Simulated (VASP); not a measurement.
# Molecular dynamics, with input and output: PtTe$_{2}$ (part 2 of 5)

Continued. System: PtTe$_{2}$ (P-1, 12 atoms in the cell). Method: Kohn-Sham DFT of a periodic cell, LDA, VASP PAW LDA potentials, materialsproject, no spin polarisation (VASP 6.6.1); cutoff 420 eV, 2×2×2 k-mesh, Gaussian smearing of 0.1 eV. The structure derives from an entry of the Crystallography Open Database. It belongs to a series of runs on one base structure; here: cell strained at random at fixed volume.

Geometry of the input (Å; fractional positions):
```
8.0290  -0.0332  -0.0127
-4.0433  6.9374  0.0061
-0.0082  -0.0001  5.2139
Pt 0.0000  0.0000  0.0000
Pt 0.0000  0.5000  0.0000
Pt 0.5000  -0.0000  -0.0000
Pt 0.5000  0.5000  -0.0000
Te 0.3333  0.1667  0.7500
Te 0.3333  0.6667  0.7500
Te 0.8333  0.1667  0.7500
Te 0.8333  0.6667  0.7500
Te 0.1667  0.3333  0.2500
Te 0.1667  0.8333  0.2500
Te 0.6667  0.3333  0.2500
Te 0.6667  0.8333  0.2500
```

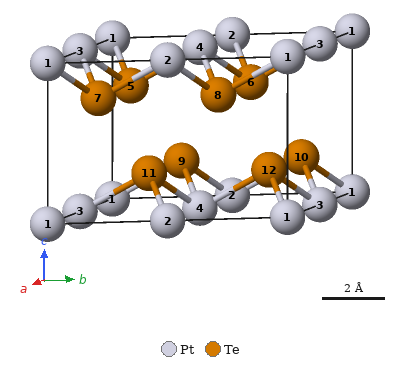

The input geometry (ball-and-stick view of the cell of the calculation, seen slightly off an axis; atoms are numbered from 1 in the order of the input).

OSZICAR, continued
```
     25 T=  1194. E= -.64082242E+02 F= -.64016040E+02 E0= -.64004665E+02  EK= 0.16973E+01 SP= -.25E+01 SK= 0.70E+00
       N       E                     dE             d eps       ncg     rms          rms(c)
DAV:   1    -0.639190624227E+02    0.96978E-01   -0.24840E-02   888   0.162E+00    0.319E-02
RMM:   2    -0.639190859634E+02   -0.23541E-04   -0.40888E-04   831   0.819E-02    0.164E-02
RMM:   3    -0.639190874203E+02   -0.14569E-05   -0.43218E-05   664   0.293E-02    0.120E-02
RMM:   4    -0.639190878306E+02   -0.41030E-06   -0.90965E-06   467   0.124E-02
     26 T=  1318. E= -.64082820E+02 F= -.63919088E+02 E0= -.63906791E+02  EK= 0.18739E+01 SP= -.27E+01 SK= 0.65E+00
       N       E                     dE             d eps       ncg     rms          rms(c)
DAV:   1    -0.637986057371E+02    0.12048E+00   -0.28560E-02   896   0.169E+00    0.354E-02
RMM:   2    -0.637986308269E+02   -0.25090E-04   -0.55630E-04   832   0.914E-02    0.229E-02
RMM:   3    -0.637986313484E+02   -0.52155E-06   -0.51117E-05   711   0.319E-02    0.173E-02
RMM:   4    -0.637986310739E+02    0.27455E-06   -0.10475E-05   473   0.130E-02
     27 T=  1434. E= -.64082447E+02 F= -.63798631E+02 E0= -.63784516E+02  EK= 0.20392E+01 SP= -.29E+01 SK= 0.57E+00
       N       E                     dE             d eps       ncg     rms          rms(c)
DAV:   1    -0.636571392378E+02    0.14149E+00   -0.32651E-02   824   0.174E+00    0.359E-02
RMM:   2    -0.636571477764E+02   -0.85386E-05   -0.44226E-04   832   0.837E-02    0.182E-02
RMM:   3    -0.636571484776E+02   -0.70122E-06   -0.49588E-05   701   0.309E-02    0.128E-02
RMM:   4    -0.636571483933E+02    0.84337E-07   -0.10469E-05   469   0.130E-02
     28 T=  1536. E= -.64081740E+02 F= -.63657148E+02 E0= -.63640490E+02  EK= 0.21836E+01 SP= -.31E+01 SK= 0.48E+00
       N       E                     dE             d eps       ncg     rms          rms(c)
DAV:   1    -0.635003585504E+02    0.15679E+00   -0.36514E-02   872   0.178E+00    0.415E-02
RMM:   2    -0.635003621459E+02   -0.35956E-05   -0.53935E-04   832   0.893E-02    0.243E-02
RMM:   3    -0.635003602334E+02    0.19126E-05   -0.52241E-05   738   0.326E-02    0.167E-02
RMM:   4    -0.635003590859E+02    0.11475E-05   -0.12015E-05   469   0.137E-02
     29 T=  1618. E= -.64081281E+02 F= -.63500359E+02 E0= -.63481299E+02  EK= 0.23005E+01 SP= -.33E+01 SK= 0.38E+00
       N       E                     dE             d eps       ncg     rms          rms(c)
DAV:   1    -0.633309519252E+02    0.16941E+00   -0.40477E-02   880   0.179E+00    0.428E-02
RMM:   2    -0.633309365148E+02    0.15410E-04   -0.45811E-04   832   0.843E-02    0.241E-02
RMM:   3    -0.633309358262E+02    0.68858E-06   -0.60823E-05   743   0.335E-02    0.166E-02
RMM:   4    -0.633309352126E+02    0.61368E-06   -0.15186E-05   475   0.151E-02
     30 T=  1674. E= -.64081348E+02 F= -.63330935E+02 E0= -.63310134E+02  EK= 0.23805E+01 SP= -.34E+01 SK= 0.28E+00
       N       E                     dE             d eps       ncg     rms          rms(c)
DAV:   1    -0.631494120112E+02    0.18152E+00   -0.44829E-02   896   0.179E+00    0.404E-02
RMM:   2    -0.631494031483E+02    0.88628E-05   -0.53773E-04   832   0.905E-02    0.221E-02
RMM:   3    -0.631494028718E+02    0.27657E-06   -0.57543E-05   743   0.333E-02    0.127E-02
RMM:   4    -0.631494023282E+02    0.54353E-06   -0.13383E-05   471   0.142E-02
     31 T=  1698. E= -.64081225E+02 F= -.63149402E+02 E0= -.63127568E+02  EK= 0.24147E+01 SP= -.35E+01 SK= 0.19E+00
       N       E                     dE             d eps       ncg     rms          rms(c)
DAV:   1    -0.629621516059E+02    0.18725E+00   -0.44110E-02   864   0.176E+00    0.444E-02
RMM:   2    -0.629621342420E+02    0.17364E-04   -0.42919E-04   832   0.858E-02    0.198E-02
RMM:   3    -0.629621370903E+02   -0.28483E-05   -0.54035E-05   721   0.311E-02    0.117E-02
RMM:   4    -0.629621372457E+02   -0.15540E-06   -0.12853E-05   473   0.141E-02
     32 T=  1689. E= -.64082416E+02 F= -.62962137E+02 E0= -.62939900E+02  EK= 0.24009E+01 SP= -.36E+01 SK= 0.12E+00
       N       E                     dE             d eps       ncg     rms          rms(c)
DAV:   1    -0.627713842289E+02    0.19075E+00   -0.40067E-02   888   0.172E+00    0.373E-02
RMM:   2    -0.627713742771E+02    0.99518E-05   -0.49188E-04   832   0.916E-02    0.175E-02
RMM:   3    -0.627713763889E+02   -0.21118E-05   -0.56085E-05   715   0.313E-02    0.108E-02
RMM:   4    -0.627713765866E+02   -0.19776E-06   -0.13344E-05   474   0.137E-02
     33 T=  1648. E= -.64081033E+02 F= -.62771377E+02 E0= -.62749237E+02  EK= 0.23429E+01 SP= -.37E+01 SK= 0.63E-01
       N       E                     dE             d eps       ncg     rms          rms(c)
DAV:   1    -0.625865116150E+02    0.18486E+00   -0.36796E-02   960   0.167E+00    0.381E-02
RMM:   2    -0.625865063841E+02    0.52309E-05   -0.47644E-04   832   0.928E-02    0.174E-02
RMM:   3    -0.625865100358E+02   -0.36518E-05   -0.57605E-05   722   0.315E-02    0.114E-02
RMM:   4    -0.625865106773E+02   -0.64147E-06   -0.13230E-05   472   0.141E-02
     34 T=  1581. E= -.64080603E+02 F= -.62586511E+02 E0= -.62564786E+02  EK= 0.22486E+01 SP= -.38E+01 SK= 0.28E-01
       N       E                     dE             d eps       ncg     rms          rms(c)
DAV:   1    -0.624119781686E+02    0.17453E+00   -0.34667E-02   944   0.161E+00    0.302E-02
RMM:   2    -0.624119788806E+02   -0.71197E-06   -0.44158E-04   832   0.886E-02    0.144E-02
RMM:   3    -0.624119819115E+02   -0.30309E-05   -0.52807E-05   669   0.292E-02    0.102E-02
RMM:   4    -0.624119823733E+02   -0.46185E-06   -0.11033E-05   473   0.124E-02
     35 T=  1498. E= -.64079385E+02 F= -.62411982E+02 E0= -.62390695E+02  EK= 0.21295E+01 SP= -.38E+01 SK= 0.93E-02
       N       E                     dE             d eps       ncg     rms          rms(c)
DAV:   1    -0.622531039642E+02    0.15888E+00   -0.32219E-02  1008   0.155E+00    0.278E-02
RMM:   2    -0.622531136527E+02   -0.96885E-05   -0.44557E-04   832   0.879E-02    0.154E-02
RMM:   3    -0.622531173675E+02   -0.37148E-05   -0.52698E-05   651   0.286E-02    0.120E-02
RMM:   4    -0.622531179410E+02   -0.57356E-06   -0.11415E-05   475   0.122E-02
     36 T=  1405. E= -.64078295E+02 F= -.62253118E+02 E0= -.62232078E+02  EK= 0.19973E+01 SP= -.38E+01 SK= 0.13E-02
       N       E                     dE             d eps       ncg     rms          rms(c)
DAV:   1    -0.621134382364E+02    0.13968E+00   -0.28919E-02   952   0.149E+00    0.310E-02
RMM:   2    -0.621134532920E+02   -0.15056E-04   -0.45270E-04   832   0.848E-02    0.145E-02
RMM:   3    -0.621134570732E+02   -0.37812E-05   -0.54866E-05   620   0.282E-02    0.109E-02
RMM:   4    -0.621134577282E+02   -0.65502E-06   -0.13099E-05   480   0.122E-02
     37 T=  1310. E= -.64078034E+02 F= -.62113458E+02 E0= -.62092613E+02  EK= 0.18623E+01 SP= -.38E+01 SK= 0.13E-03
       N       E                     dE             d eps       ncg     rms          rms(c)
DAV:   1    -0.619942002026E+02    0.11926E+00   -0.25556E-02   976   0.143E+00    0.352E-02
RMM:   2    -0.619942226068E+02   -0.22404E-04   -0.49473E-04   832   0.883E-02    0.166E-02
RMM:   3    -0.619942267479E+02   -0.41410E-05   -0.60060E-05   649   0.302E-02    0.119E-02
RMM:   4    -0.619942276017E+02   -0.85379E-06   -0.14931E-05   483   0.131E-02
     38 T=  1220. E= -.64077448E+02 F= -.61994228E+02 E0= -.61973822E+02  EK= 0.17340E+01 SP= -.38E+01 SK= 0.22E-02
       N       E                     dE             d eps       ncg     rms          rms(c)
DAV:   1    -0.618972878468E+02    0.96939E-01   -0.22034E-02   904   0.138E+00    0.305E-02
RMM:   2    -0.618973074578E+02   -0.19611E-04   -0.43753E-04   832   0.843E-02    0.152E-02
RMM:   3    -0.618973120924E+02   -0.46346E-05   -0.62112E-05   666   0.299E-02    0.116E-02
RMM:   4    -0.618973128022E+02   -0.70982E-06   -0.12581E-05   481   0.128E-02
     39 T=  1138. E= -.64077637E+02 F= -.61897313E+02 E0= -.61877676E+02  EK= 0.16186E+01 SP= -.38E+01 SK= 0.49E-02
       N       E                     dE             d eps       ncg     rms          rms(c)
DAV:   1    -0.618223874962E+02    0.74925E-01   -0.18821E-02   920   0.133E+00    0.315E-02
RMM:   2    -0.618224081100E+02   -0.20614E-04   -0.43178E-04   832   0.784E-02    0.133E-02
RMM:   3    -0.618224126961E+02   -0.45861E-05   -0.58760E-05   629   0.278E-02    0.959E-03
RMM:   4    -0.618224136227E+02   -0.92664E-06   -0.13488E-05   484   0.119E-02
     40 T=  1070. E= -.64078016E+02 F= -.61822414E+02 E0= -.61803757E+02  EK= 0.15208E+01 SP= -.38E+01 SK= 0.70E-02
       N       E                     dE             d eps       ncg     rms          rms(c)
DAV:   1    -0.617687994301E+02    0.53613E-01   -0.16425E-02   892   0.131E+00    0.303E-02
RMM:   2    -0.617688241014E+02   -0.24671E-04   -0.43880E-04   832   0.762E-02    0.124E-02
RMM:   3    -0.617688297435E+02   -0.56421E-05   -0.63733E-05   612   0.277E-02    0.886E-03
RMM:   4    -0.617688309990E+02   -0.12555E-05   -0.15311E-05   488   0.118E-02
     41 T=  1015. E= -.64077729E+02 F= -.61768831E+02 E0= -.61751167E+02  EK= 0.14436E+01 SP= -.38E+01 SK= 0.80E-02
       N       E                     dE             d eps       ncg     rms          rms(c)
DAV:   1    -0.617355240309E+02    0.33306E-01   -0.14419E-02   912   0.129E+00    0.251E-02
RMM:   2    -0.617355448009E+02   -0.20770E-04   -0.37978E-04   832   0.736E-02    0.119E-02
RMM:   3    -0.617355497728E+02   -0.49719E-05   -0.56293E-05   597   0.269E-02    0.107E-02
RMM:   4    -0.617355508081E+02   -0.10353E-05   -0.11976E-05   484   0.115E-02
     42 T=   975. E= -.64077720E+02 F= -.61735551E+02 E0= -.61718735E+02  EK= 0.13869E+01 SP= -.37E+01 SK= 0.79E-02
       N       E                     dE             d eps       ncg     rms          rms(c)
DAV:   1    -0.617196911855E+02    0.15859E-01   -0.12833E-02   856   0.129E+00    0.188E-02
RMM:   2    -0.617197008151E+02   -0.96296E-05   -0.23386E-04   832   0.610E-02    0.152E-02
RMM:   3    -0.617197043027E+02   -0.34876E-05   -0.40983E-05   566   0.223E-02    0.134E-02
RMM:   4    -0.617197048775E+02   -0.57480E-06   -0.72641E-06   467   0.948E-03
     43 T=   948. E= -.64078468E+02 F= -.61719705E+02 E0= -.61703506E+02  EK= 0.13483E+01 SP= -.37E+01 SK= 0.70E-02
       N       E                     dE             d eps       ncg     rms          rms(c)
DAV:   1    -0.617198201696E+02   -0.11587E-03   -0.12136E-02   844   0.131E+00    0.372E-02
RMM:   2    -0.617198379101E+02   -0.17740E-04   -0.31727E-04   831   0.656E-02    0.124E-02
RMM:   3    -0.617198419833E+02   -0.40732E-05   -0.49470E-05   575   0.244E-02    0.542E-03
RMM:   4    -0.617198427480E+02   -0.76468E-06   -0.11422E-05   481   0.110E-02
     44 T=   934. E= -.64078835E+02 F= -.61719843E+02 E0= -.61703990E+02  EK= 0.13283E+01 SP= -.37E+01 SK= 0.57E-02
       N       E                     dE             d eps       ncg     rms          rms(c)
DAV:   1    -0.617348040689E+02   -0.14962E-01   -0.11886E-02   896   0.132E+00    0.184E-02
RMM:   2    -0.617348186828E+02   -0.14614E-04   -0.26283E-04   831   0.627E-02    0.119E-02
RMM:   3    -0.617348224001E+02   -0.37173E-05   -0.44435E-05   572   0.235E-02    0.116E-02
RMM:   4    -0.617348231145E+02   -0.71434E-06   -0.86109E-06   476   0.987E-03
     45 T=   933. E= -.64078278E+02 F= -.61734823E+02 E0= -.61719048E+02  EK= 0.13262E+01 SP= -.37E+01 SK= 0.45E-02
       N       E                     dE             d eps       ncg     rms          rms(c)
DAV:   1    -0.617637820919E+02   -0.28960E-01   -0.12008E-02   760   0.135E+00    0.240E-02
RMM:   2    -0.617637912316E+02   -0.91397E-05   -0.21664E-04   829   0.562E-02    0.988E-03
RMM:   3    -0.617637942049E+02   -0.29733E-05   -0.34566E-05   542   0.209E-02    0.741E-03
RMM:   4    -0.617637947672E+02   -0.56235E-06   -0.68826E-06   469   0.901E-03
     46 T=   941. E= -.64079671E+02 F= -.61763795E+02 E0= -.61747840E+02  EK= 0.13383E+01 SP= -.37E+01 SK= 0.34E-02
       N       E                     dE             d eps       ncg     rms          rms(c)
DAV:   1    -0.618011009384E+02   -0.37307E-01   -0.12744E-02   864   0.140E+00    0.319E-02
RMM:   2    -0.618011095626E+02   -0.86242E-05   -0.23216E-04   829   0.588E-02    0.116E-02
RMM:   3    -0.618011125714E+02   -0.30089E-05   -0.37376E-05   560   0.222E-02    0.728E-03
RMM:   4    -0.618011130724E+02   -0.50100E-06   -0.75588E-06   473   0.953E-03
     47 T=   958. E= -.64079757E+02 F= -.61801113E+02 E0= -.61784758E+02  EK= 0.13617E+01 SP= -.36E+01 SK= 0.27E-02
       N       E                     dE             d eps       ncg     rms          rms(c)
DAV:   1    -0.618438777921E+02   -0.42765E-01   -0.13815E-02   792   0.144E+00    0.225E-02
RMM:   2    -0.618438864315E+02   -0.86394E-05   -0.23534E-04   831   0.593E-02    0.132E-02
RMM:   3    -0.618438895655E+02   -0.31340E-05   -0.39548E-05   565   0.221E-02    0.106E-02
RMM:   4    -0.618438901221E+02   -0.55665E-06   -0.74099E-06   472   0.944E-03
     48 T=   980. E= -.64078293E+02 F= -.61843890E+02 E0= -.61827000E+02  EK= 0.13931E+01 SP= -.36E+01 SK= 0.23E-02
       N       E                     dE             d eps       ncg     rms          rms(c)
DAV:   1    -0.618935599277E+02   -0.49670E-01   -0.15024E-02   808   0.147E+00    0.353E-02
RMM:   2    -0.618935637241E+02   -0.37963E-05   -0.20730E-04   829   0.561E-02    0.112E-02
RMM:   3    -0.618935665281E+02   -0.28040E-05   -0.33799E-05   546   0.213E-02    0.523E-03
RMM:   4    -0.618935670456E+02   -0.51753E-06   -0.70397E-06   468   0.941E-03
     49 T=  1006. E= -.64078090E+02 F= -.61893567E+02 E0= -.61876125E+02  EK= 0.14306E+01 SP= -.36E+01 SK= 0.22E-02
       N       E                     dE             d eps       ncg     rms          rms(c)
DAV:   1    -0.619491008827E+02   -0.55534E-01   -0.16720E-02   888   0.152E+00    0.226E-02
RMM:   2    -0.619491110596E+02   -0.10177E-04   -0.28285E-04   832   0.614E-02    0.101E-02
RMM:   3    -0.619491144841E+02   -0.34245E-05   -0.44326E-05   569   0.229E-02    0.861E-03
RMM:   4    -0.619491150663E+02   -0.58221E-06   -0.79643E-06   473   0.969E-03
     50 T=  1036. E= -.64078078E+02 F= -.61949115E+02 E0= -.61931241E+02  EK= 0.14730E+01 SP= -.36E+01 SK= 0.25E-02
```

Parts of OUTCAR
```
SYSTEM = Te2Pt
   PREC = Normal
   ENCUT = 420
   EDIFF = 1E-5
   ISMEAR = 0
   LREAL = Auto
   LASPH = .True.
   NELM = 80
   ISIF = 2
   IBRION = 0
   NSW = 50
   POTIM = 3
   TEBEG = 1000
   ISYM = 0
   NELMIN = 4

 ion  position               nearest neighbor table
   1  0.000  0.000  0.000-   8 2.65   9 2.65  12 2.65   5 2.65  10 2.66   7 2.66
   2  0.000  0.500  0.000-   7 2.65  10 2.65  11 2.65   6 2.65   9 2.66   8 2.66
   3  0.500  0.000  0.000-   6 2.65  11 2.65  10 2.65   7 2.65   5 2.66  12 2.66
   4  0.500  0.500  0.000-  12 2.65   5 2.65   8 2.65   9 2.65  11 2.66   6 2.66
   5  0.333  0.167  0.750-   4 2.65   1 2.65   3 2.66  11 3.48  10 3.48  10 3.48  11 3.49   9 3.49
                             9 3.50
   6  0.333  0.667  0.750-   3 2.65   2 2.65   4 2.66  12 3.48   9 3.48   9 3.48  12 3.49  10 3.49
                            10 3.50
   7  0.833  0.167  0.750-   2 2.65   3 2.65   1 2.66   9 3.48  12 3.48  12 3.48   9 3.49  11 3.49
                            11 3.50
   8  0.833  0.667  0.750-   1 2.65   4 2.65   2 2.66  10 3.48  11 3.48  11 3.48  10 3.49  12 3.49
                            12 3.50
   9  0.167  0.333  0.250-   1 2.65   4 2.65   2 2.66   7 3.48   6 3.48   6 3.48   7 3.49   5 3.49
                             5 3.50
  10  0.167  0.833  0.250-   2 2.65   3 2.65   1 2.66   8 3.48   5 3.48   5 3.48   8 3.49   6 3.49
                             6 3.50
  11  0.667  0.333  0.250-   3 2.65   2 2.65   4 2.66   5 3.48   8 3.48   8 3.48   5 3.49   7 3.49
                             7 3.50
  12  0.667  0.833  0.250-   4 2.65   1 2.65   3 2.66   6 3.48   7 3.48   7 3.48   6 3.49   8 3.49
                             8 3.50

IMPORTANT INFORMATION: All symmetrisations will be switched off!
NOSYMM: (Re-)initialisation of all symmetry stuff for point group C_1.

----------------------------------------------------------------------------------------

                                     Primitive cell

  volume of cell :     289.7118

  direct lattice vectors                    reciprocal lattice vectors
     8.028960000 -0.033246000 -0.012690000     0.124850751  0.072765342  0.000199155
    -4.043272000  6.937428000  0.006146000     0.000598325  0.144494351  0.000005074
    -0.008230000 -0.000149000  5.213854000     0.000303169  0.000006776  0.191797180

  length of vectors
     8.029038860  8.029694483  5.213860498     0.144507940  0.144495590  0.191797420

  position of ions in fractional coordinates (direct lattice)
     0.000000000  0.000000000  0.000000000
     1.000000000  0.500000000  0.000000000
     0.500000000  0.000000000  0.000000000
     0.500000000  0.500000000  0.000000000
     0.333333333  0.166666667  0.750000000
     0.333333333  0.666666667  0.750000000
     0.833333333  0.166666667  0.750000000
     0.833333333  0.666666667  0.750000000
     0.166666667  0.333333333  0.250000000
     0.166666667  0.833333333  0.250000000
     0.666666667  0.333333333  0.250000000
     0.666666667  0.833333333  0.250000000

  ion indices of the primitive-cell ions
   primitive index   ion index
                 1           1
                 2           2
                 3           3
                 4           4
                 5           5
                 6           6
                 7           7
                 8           8
                 9           9
                10          10
                11          11
                12          12

----------------------------------------------------------------------------------------

 KPOINTS: regular mesh

Automatic generation of k-mesh.
 Grid dimensions read from file:
 generate k-points for:    2    2    2

 Generating k-lattice:

  Cartesian coordinates                     Fractional coordinates (reciprocal lattice)
     0.062425375  0.036382671  0.000099577     0.500000000 -0.000000000 -0.000000000
     0.000299162  0.072247176  0.000002537     0.000000000  0.500000000  0.000000000
     0.000151584  0.000003388  0.095898590     0.000000000  0.000000000  0.500000000

  Length of vectors
     0.072253970  0.072247795  0.095898710

  Shift w.r.t. Gamma in fractional coordinates (k-lattice)
     0.000000000  0.000000000  0.000000000

 Subroutine IBZKPT returns following result:
 ===========================================

 Found      8 irreducible k-points:

 Following reciprocal coordinates:
            Coordinates               Weight
  0.000000  0.000000  0.000000      1.000000
  0.500000 -0.000000  0.000000      1.000000
 -0.000000  0.500000  0.000000      1.000000
  0.500000  0.500000  0.000000      1.000000
 -0.000000 -0.000000  0.500000      1.000000
  0.500000 -0.000000  0.500000      1.000000
 -0.000000  0.500000  0.500000      1.000000
  0.500000  0.500000  0.500000      1.000000
```

Timing: the LDA dynamics run behind this (12 atoms in its input) took 6.3 min of wall time on one MPI rank of Intel Xeon 6975P-C (Granite Rapids). Launch command: `mpirun -np 1 vasp_std > vasp.out`. The host was shared with other jobs.
